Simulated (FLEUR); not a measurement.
## RbCl: 7 runs along one coordinate

System: RbCl (2 atoms in the cell).
Method: Kohn-Sham DFT of a periodic cell, PBE, all-electron, no spin polarisation (FLEUR MaX-R8.1 (later development tree)).

The 7 runs differ only in the geometry, by an even scaling of the cell at fixed fractional positions. The structure derives from a Materials Project entry.

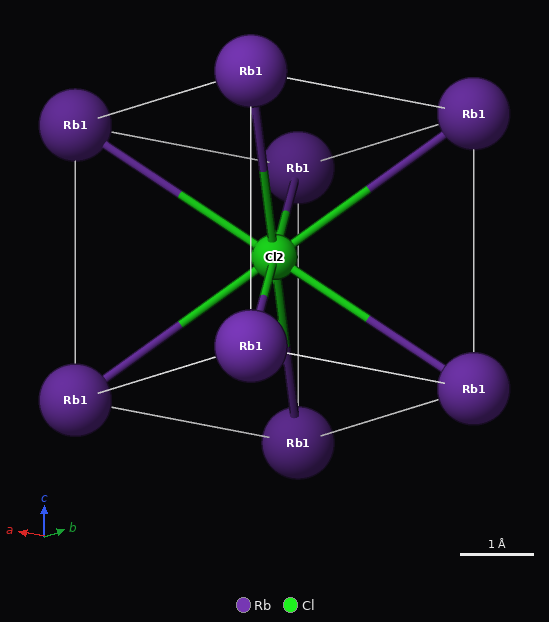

Figure 1. The structure of run 4 (ball-and-stick view of the cell of the calculation, seen at an oblique angle; atoms are numbered from 1 in the order of the input).

## Input of run 4
```
<?xml version="1.0" encoding="UTF-8" standalone="no"?>
<fleurInput fleurInputVersion="0.39">
   <comment>
      RbCl                                                                                                
   </comment>
   <calculationSetup>
      <cutoffs Kmax="4.1" Gmax="12.7" GmaxXC="12.7" numbands="0"/>
      <scfLoop itmax="60" minDistance="0.00001" maxIterBroyd="15" imix="Anderson" alpha="0.05" precondParam="0.0" spinf="2.0" sdNocoIR="T"/>
      <coreElectrons ctail="T" frcor="F" kcrel="0" coretail_lmax="0"/>
      <xcFunctional name="pbe" relativisticCorrections="F"/>
      <magnetism jspins="1"/>
      <soc l_soc="F" theta="0.0" phi="0.0" spav="F"/>
      <expertModes spex="0" secvar="F"/>
      <geometryOptimization l_f="T" forcealpha="1.0" forcemix="BFGS" epsdisp="0.0005" epsforce="0.0002"/>
      <ldaU l_linMix="F" mixParam="0.05" spinf="1.0"/>
   </calculationSetup>
   <cell>
      <bzIntegration valenceElectrons="16.0" mode="hist" fermiSmearingEnergy="0.00183747">
         <kPointListSelection listName="default-1"/>
         <!-- k-points included here -->
         <xi:include xmlns:xi="http://www.w3.org/2001/XInclude" href="kpts.xml"> </xi:include>
      </bzIntegration>
      <!-- symmetry operations included here -->
      <xi:include xmlns:xi="http://www.w3.org/2001/XInclude" href="sym.xml"> </xi:include>
      <bulkLattice scale="1.0">
         <bravaisMatrix>
            <row-1>    7.4379062984021855     0.0000000000000000     0.0000000000000000</row-1>
            <row-2>    0.0000000000000000     7.4379062984021855     0.0000000000000000</row-2>
            <row-3>    0.0000000000000000     0.0000000000000000     7.4379062984021855</row-3>
         </bravaisMatrix>
      </bulkLattice>
   </cell>
   <atomSpecies>
      <species name="Rubidium (Rb)" element="Rb" atomicNumber="37">
         <mtSphere radius="2.66" gridPoints="879" logIncrement="0.014"/>
         <atomicCutoffs lmax="11" lnonsphr="8"/>
         <electronConfig flipSpins="F">
            <coreConfig>(1s1/2) (2s1/2) (2p1/2) (2p3/2) (3s1/2) (3p1/2) (3p3/2) (3d3/2) (3d5/2)</coreConfig>
            <valenceConfig>(4s1/2) (4p1/2) (4p3/2) (5s1/2)</valenceConfig>
            <stateOccupation state="(5s1/2)" spinUp="0.500000" spinDown="0.500000"/>
         </electronConfig>
         <energyParameters s="5" p="4" d="4" f="4"/>
         <lo type="SCLO" l="0" n="4" eDeriv="0"/>
         <lo type="HELO" l="1" n="5" eDeriv="0"/>
         <lo type="HELO" l="1" n="5" eDeriv="1"/>
         <lo type="SCLO" l="2" n="4" eDeriv="2"/>
         <lo type="SCLO" l="3" n="4" eDeriv="2"/>
      </species>
      <species name="Chlorine (Cl)" element="Cl" atomicNumber="17">
         <mtSphere radius="2.66" gridPoints="879" logIncrement="0.014"/>
         <atomicCutoffs lmax="11" lnonsphr="8"/>
         <electronConfig flipSpins="F">
            <coreConfig>(1s1/2) (2s1/2) (2p1/2) (2p3/2)</coreConfig>
            <valenceConfig>(3s1/2) (3p1/2) (3p3/2)</valenceConfig>
            <stateOccupation state="(3p1/2)" spinUp="0.833333" spinDown="0.833333"/>
            <stateOccupation state="(3p3/2)" spinUp="1.666667" spinDown="1.666667"/>
         </electronConfig>
         <energyParameters s="3" p="3" d="3" f="4"/>
         <lo type="SCLO" l="0" n="3" eDeriv="2"/>
         <lo type="SCLO" l="1" n="3" eDeriv="2"/>
         <lo type="SCLO" l="2" n="3" eDeriv="2"/>
         <lo type="SCLO" l="3" n="4" eDeriv="2"/>
      </species>
   </atomSpecies>
   <atomGroups>
      <atomGroup species="Rubidium (Rb)">
         <relPos label="                   1">.0000000000 .0000000000 .0000000000</relPos>
         <force calculate="T" relaxXYZ="TTT"/>
      </atomGroup>
      <atomGroup species="Chlorine (Cl)">
         <relPos label="                   2">1.000/2.000 1.000/2.000 1.000/2.000</relPos>
         <force calculate="T" relaxXYZ="TTT"/>
      </atomGroup>
   </atomGroups>
   <output dos="F" band="F" slice="F">
      <checks vchk="F" cdinf="F"/>
      <bandDOS minEnergy="-.5*Htr" maxEnergy="0.5*Htr" sigma="0.015" storeEVData="T"/>
      <vacuumDOS vacdos="F" integ="F" star="F" nstars="0" locx1="0.0" locy1="0.0" locx2="0.0" locy2="0.0" nstm="0" tworkf="0.0"/>
      <unfoldingBand unfoldBand="F" supercellX="1" supercellY="1" supercellZ="1"/>
      <plotting iplot="0" polar="F">
         <plot TwoD="T" vec1="  1.0  0.0  0.0" vec2="  0.0  1.0  0.0" vec3="  0.0  0.0  1.0" zero="  0.0  0.0  0.0" file="plot"/>
      </plotting>
      <chargeDensitySlicing numkpt="0" minEigenval="0.0" maxEigenval="0.0" nnne="0" pallst="F"/>
      <specialOutput eonly="F"/>
      <moessbauerParams electricFieldGradient="T" isomerShift="T" coreHyperfine="T" valenceHyperfine="T"/>
      <magneticCircularDichroism mcd="F" energyLo="-10.0" energyUp="0.0"/>
   </output>
  <!-- We include the file relax.xml here to enable relaxations (see documentation) -->
  <xi:include xmlns:xi="http://www.w3.org/2001/XInclude" href="relax.xml"> <xi:fallback/> </xi:include>
</fleurInput>
```

Command:
```bash
inpgen -f crystal.txt -profile fastHighL; fleur_MPI
```

Lattice vectors (Å) and fractional positions of run 4:
```
   3.935971    0.000000    0.000000
   0.000000    3.935971    0.000000
   0.000000    0.000000    3.935971
Rb  0.000000  0.000000  0.000000
Cl  0.500000  0.500000  0.500000
```

Run 3 has the same physical settings and fractional positions; its lattice vectors (Å) are:
```
   3.909554    0.000000    0.000000
   0.000000    3.909554    0.000000
   0.000000    0.000000    3.909554
```

## Results, with one run withheld

```csv
run,volume per atom (Å³),"free energy per atom, from the lowest run given (meV)",gap on the mesh (eV)
1,28.658,22.96,5.29
2,29.268,14.78,5.19
3,29.878,?,?
4,30.488,4.23,4.99
5,31.098,1.44,4.91
6,31.707,0.08,4.82
7,32.317,0.00,4.74
```

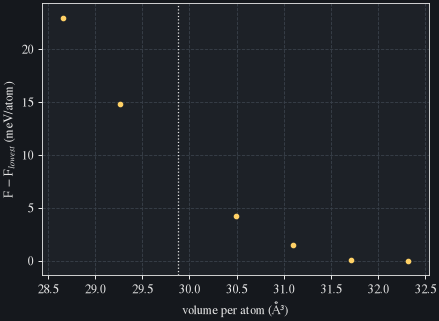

Figure 2. Free energy per atom of the runs given; the dotted line marks run 3.

Estimate the energy of run 3 from the others.

A cubic polynomial in V^(−2/3) (the Birch–Murnaghan form), fitted to the 6 runs given, misses them by under 0.01 meV per atom. With x = V^(−2/3) − 0.10234 Å⁻², it reads F = 3.9046 + 2501.3 x + 3.9477e+05 x² + 1.6786e+06 x³ (meV per atom). At run 3 it gives 8.61 meV per atom, and the run itself gives 8.62. The fit has its minimum at 32.052 Å³ per atom, where V d²F/dV² gives 16.5 GPa: the bulk modulus at this level, since symmetry fixes the shape and the positions. The gap on the mesh goes, without turning, from 5.29 eV in run 1 to 4.74 eV in run 7; run 3 has 5.09 eV. These are gaps of this functional on this mesh, which can miss the band edges; they aren't the measured gap.

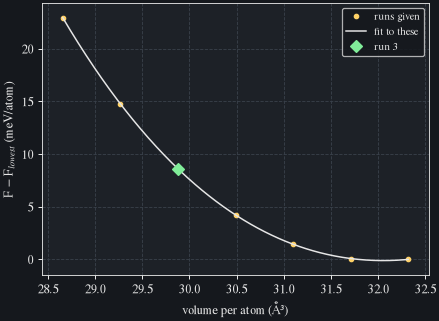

Figure 3. The fit and the withheld run.

## Output (run 3)
```
Welcome to FLEUR        (www.flapw.de)
      MaX-Release 8.1          (www.max-centre.eu)

 ========== k-point set info ==========
 Selected k-point list: default-1
 k-point list type: mesh
 7 x 7 x 7
 Number of k points: 20

 ------------Calculation Setup---------------------------
 Number of MPI-tasks      :            1
 Number of PE/node        :            1
 Number of OMP-threads    :            1
 Most efficient MPI parallelization for:
           1           2           4           5          10          20
 Additional eigenvalue parallelization possible
 Number of basis functions:          548
 Approximate size of matrices (H+S) per k-point:         0.004 GB
 --------------------------------------------------------

 Iteration:     1   Distance:       4.83684547 me/bohr^3

 Iteration:     2   Distance:       4.26881355 me/bohr^3

 Iteration:     3   Distance:       1.66651492 me/bohr^3

 Iteration:     4   Distance:       1.17052188 me/bohr^3

 Iteration:     5   Distance:       0.42676419 me/bohr^3

 Iteration:     6   Distance:       0.15618857 me/bohr^3

 Iteration:     7   Distance:       0.08490089 me/bohr^3

 Iteration:     8   Distance:       0.03262452 me/bohr^3

 Iteration:     9   Distance:       0.02129990 me/bohr^3

 Iteration:    10   Distance:       0.00164529 me/bohr^3

 Iteration:    11   Distance:       0.00030176 me/bohr^3

 Iteration:    12   Distance:       0.00045971 me/bohr^3

 Iteration:    13   Distance:       0.00003898 me/bohr^3

 Iteration:    14   Distance:       0.00002964 me/bohr^3

 Iteration:    15   Distance:       0.00000534 me/bohr^3

 ********************************************************************
 Run finished successfully
 Stop message:
   all done
 ********************************************************************
```

Wall times with 2 atoms in the input: PBE equation of state (6 runs), 28 to 33 s each; PBE single point, 42 s. They ran on one thread of Arm Neoverse V2. Each time covers all that its run computed. The hosts were shared with other jobs, which can slow a run.
